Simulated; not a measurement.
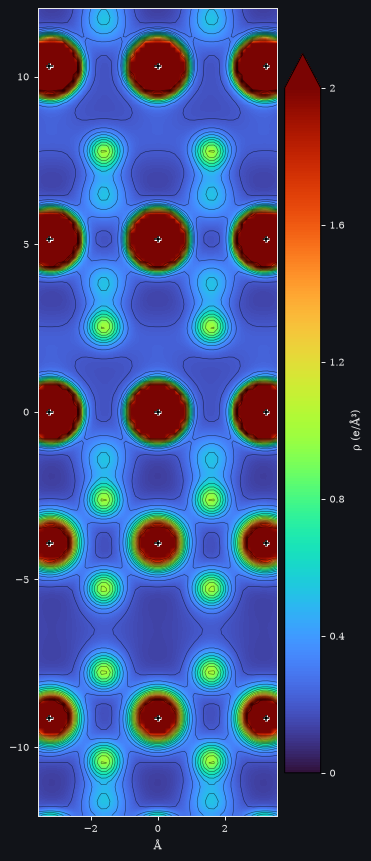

The valence electron density on a plane through atoms (crosses mark nuclei in the plane).

Computed with an electronic-structure code, DFT PBE, scalar-relativistic, plane waves, PAW.

Candidates:
A. Hf3N2, a = 3.23 Å, b = 3.23 Å, c = 23.39 Å, α = 90.00°, β = 90.00°, γ = 120.00°. Space group R-3m; a cell that goes back to a database of computed crystals (as listed there, or changed since), not necessarily the ambient phase.
B. GaN, a = 3.20 Å, b = 3.20 Å, c = 5.21 Å, α = 90.00°, β = 90.00°, γ = 120.00°. Space group P6₃mc; computed pressure about 3 GPa in this cell.

> Which system is this?

Candidate A: Hf3N2 on the (100) plane of the conventional cell, which holds Hf and N. Hf–Hf (3.23 Å): ρ at the midpoint is about 0.18 e/Å³.

Timing: of two timed runs behind this (PBE cell relaxation), the shorter needed 19 s of wall time and the longer 2.3 min, on 1 to 2 threads of AMD EPYC 7R43 (Zen 3) or AMD EPYC 9R45 (Zen 5). Shared hosts; development build.
